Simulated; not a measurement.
# Calculations on CsH

### Relaxation

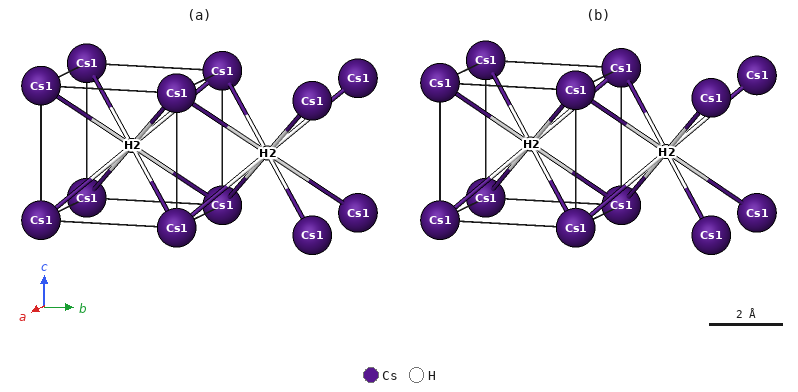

The structure of solid CsH (set up in P4/mmm) before (left) and after (right) a relaxation, at one scale.

Style: ball-and-stick. Shown: the cell of the calculation, repeated 1 × 2 × 1 with one cell outlined, slightly off an axis.

Case: biaxial strain in the a-b plane of +3.0 %; c and atoms relaxed.

Computed with DFT PBE, scalar-relativistic, plane waves, PAW.

The input:
```yaml
crystal:
  lattice:
    - [3.9693608092, 0.0, 0.0]
    - [0.0, 3.9693608092, 0.0]
    - [0.0, 0.0, 3.784380888]
  atoms:
    - { symbol: Cs, position: [0.0, 0.0, 0.0] }
    - { symbol: H, position: [0.5, 0.5, 0.5] }
basis:
  ecutwfc: 420
kpoints:
  mp_grid: { grid: [6, 6, 6] }
hamiltonian:
  xc: pbe
scf:
  occupations: { method: gaussian, width: 0.02 }
output:
  forces: true
  stress: true
  eigenvalues: true
relax:
  adjacent_minimum: "off"
  f_tol: 0.008
  max_steps: 40
  cell: { stress_tol: 0.05, fix: [a, b, gamma] }
```

> Summarise the run.

The energy falls by 1.7 meV per atom in 2 accepted moves (3 points after the start). All forces vanish by symmetry, so only the cell relaxes. Pressure: −0.41 GPa at the start and −0.62 GPa at the end. The SCF was repeated once at an unchanged geometry on a basis and grid sized afresh for the cell, which shifted the energy by 0.1 meV per atom at most. The atoms keep their places relative to the cell (all moves are under 0.005 Å). The drawn cell changes as follows: a = b unchanged at 3.969 Å, c 3.784 → 3.866 Å (+2.2 %); the volume changes by +2.2 %. Near-neighbour distances that change, for instance: Cs1–H2 3.385 → 3.408 Å. The space group stays P4/mmm (No. 123). The run took about 4 core-seconds on a shared host.

### Relaxation

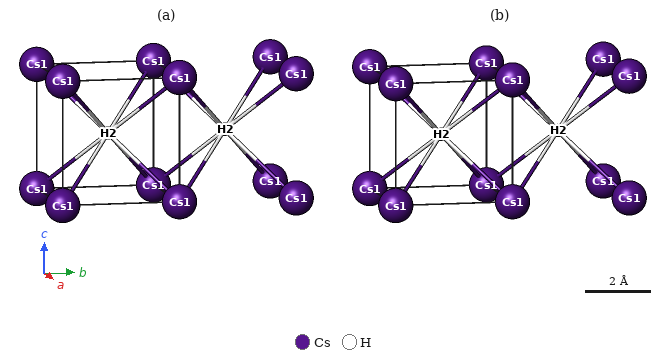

The structure of solid CsH (set up in P4/mmm) before (left) and after (right) a relaxation, at one scale.

Style: ball-and-stick. Shown: the cell of the calculation, repeated 1 × 2 × 1 with one cell outlined, slightly off an axis.

Case: biaxial strain in the a-b plane of -3.0 %; c and atoms relaxed.

All numbers below come from DFT PBE, scalar-relativistic, plane waves, PAW.

The input:
```yaml
crystal:
  lattice:
    - [3.7381359077, 0.0, 0.0]
    - [0.0, 3.7381359077, 0.0]
    - [0.0, 0.0, 3.9231158289]
  atoms:
    - { symbol: Cs, position: [0.0, 0.0, 0.0] }
    - { symbol: H, position: [0.5, 0.5, 0.5] }
basis:
  ecutwfc: 420
kpoints:
  mp_grid: { grid: [6, 6, 6] }
hamiltonian:
  xc: pbe
scf:
  occupations: { method: gaussian, width: 0.02 }
output:
  forces: true
  stress: true
  eigenvalues: true
relax:
  adjacent_minimum: "off"
  f_tol: 0.008
  max_steps: 40
  cell: { stress_tol: 0.05, fix: [a, b, gamma] }
```

Question: Summarise the run.

Answer: The atoms keep their places relative to the cell (all moves are under 0.005 Å). Cell: a = b unchanged at 3.738 Å, c 3.923 → 3.847 Å (−1.9 %). Volume −1.9 %. Among the contacts that change: Cs1–H2 3.292 → 3.269 Å. The space group stays P4/mmm (No. 123). The energy falls by 1.3 meV per atom in 2 accepted moves (3 points after the start). All forces vanish by symmetry, so only the cell relaxes. The pressure goes from 0.60 to 0.87 GPa. At 1 point the geometry stayed and the basis and grid were re-selected for the new cell (energy shift of 0.1 meV per atom at most each time).

### A change

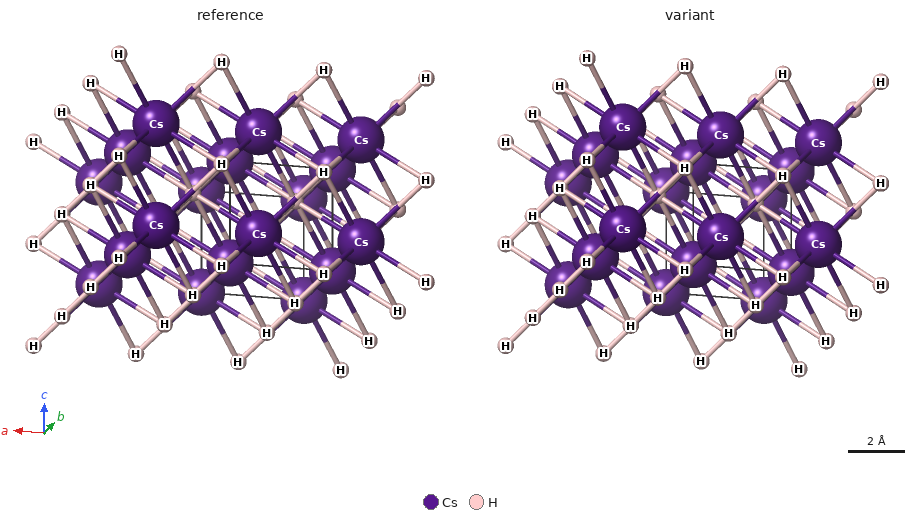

Left: crystalline CsH (set up in Pm-3m). Right: the same structure after one change, at the same scale. Style: ball-and-stick. Shown: the cell of the calculation, repeated 2 × 2 × 1 with one cell outlined, from a free direction.

Computed with DFT PBE, scalar-relativistic, plane waves, PAW. (plane-wave cutoff 420 eV; k-point mesh 6 × 6 × 6; occupations gaussian; smearing width 0.02 eV; no spin polarisation)

**Which change leads from the left to the right?**

Biaxial strain in the a–b plane, −4.5 %, is applied. The c axis and the atoms are relaxed.

**And its effect?**

The volume changes by −9.0 %, with a = b 3.854 → 3.680 Å (−4.5 %), c 3.854 → 3.846 Å (−0.2 %). The atoms keep their places relative to the cell (all moves are under 0.005 Å). Among the bonded contacts that change: Cs–H 3.337 → 3.236 Å. The space group (tolerance 0.01 Å) goes from Pm-3m (No. 221) to P4/mmm (No. 123). It costs 15.3 meV per atom. The pressure goes from 0.0 to 1.4 GPa. The principal stresses (compression positive) are 0.0 GPa along c and 2.1 GPa across it.
